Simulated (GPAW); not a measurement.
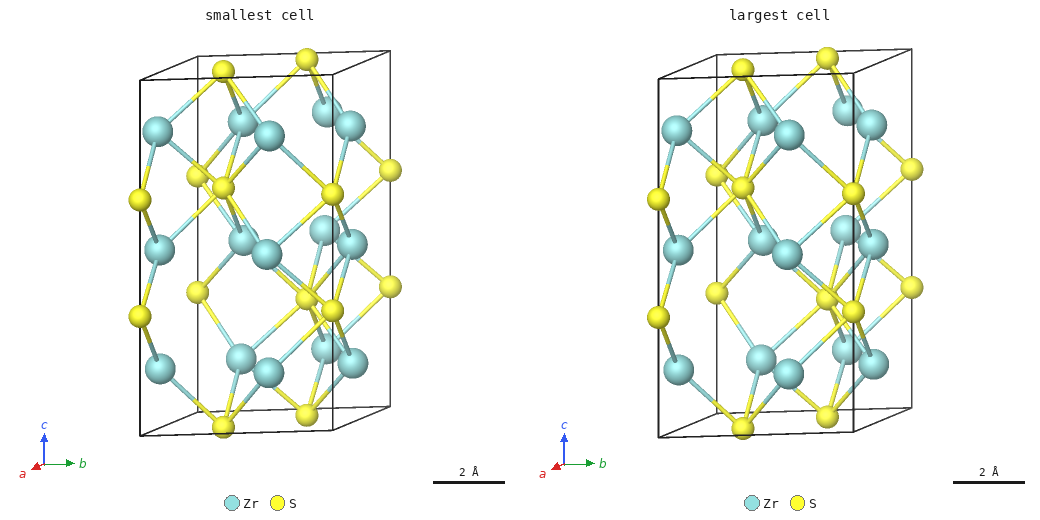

Zr₃S₂, space group R32 (No. 155), relaxed (cell and atoms, zero pressure) with five choices of dispersion term on top of PBEsol; the smallest and the largest of the relaxed conventional cells are drawn to one scale (sticks follow a distance rule). The start was a structure listed in the Materials Project. It needn't be the stable form of this composition.

Alike in all runs: GPAW 26.7.0; functional PBEsol; potentials PAW data sets generated in the run's folder for this functional; cutoff 600 eV; k mesh 4 × 4 × 4 on the run's cell of 5 atoms; occupations fermi-dirac, width 0.05 eV; no spin polarisation; no spin-orbit coupling. All runs are metallic.

| level | volume (Å³/atom) | a (Å) | c (Å) |
| --- | --- | --- | --- |
| none | 19.43 | 5.711 | 10.320 |
| D3(BJ)-ATM | 18.89 | 5.652 | 10.244 |
| D3 | ? | ? | ? |
| D4 | 19.22 | 5.688 | 10.286 |
| D3(BJ) | 18.81 | 5.642 | 10.232 |

What does D3 give?

Answer. Volume 19.07 Å³/atom; a 5.674 Å; c 10.258 Å. That is between D3(BJ)-ATM and D4 in volume.

Order the levels by the relaxed volume, smallest first.

Answer. D3(BJ) (18.81 Å³/atom), D3(BJ)-ATM (18.89 Å³/atom), D3 (19.07 Å³/atom), D4 (19.22 Å³/atom), none (19.43 Å³/atom). Rows within a few tenths of a per cent can't be told apart.

Caveat: the grids may change between steps; pairwise dispersion terms can overbind metals strongly.

Timing: 5 timed runs behind this (inputs of 5 atoms) needed 3.1 to 3.5 min of wall time each (median 3.3 min), on one thread of Intel Xeon 6975P-C (Granite Rapids). Of these: PBEsol cell relaxation, 3.1 min; PBEsol+D4 cell relaxation, 3.2 min; PBEsol+D3 cell relaxation, 3.3 min; PBEsol+D3(BJ) cell relaxation, 3.5 min. This isn't a like-for-like benchmark. The hosts were shared, so the times are rough.
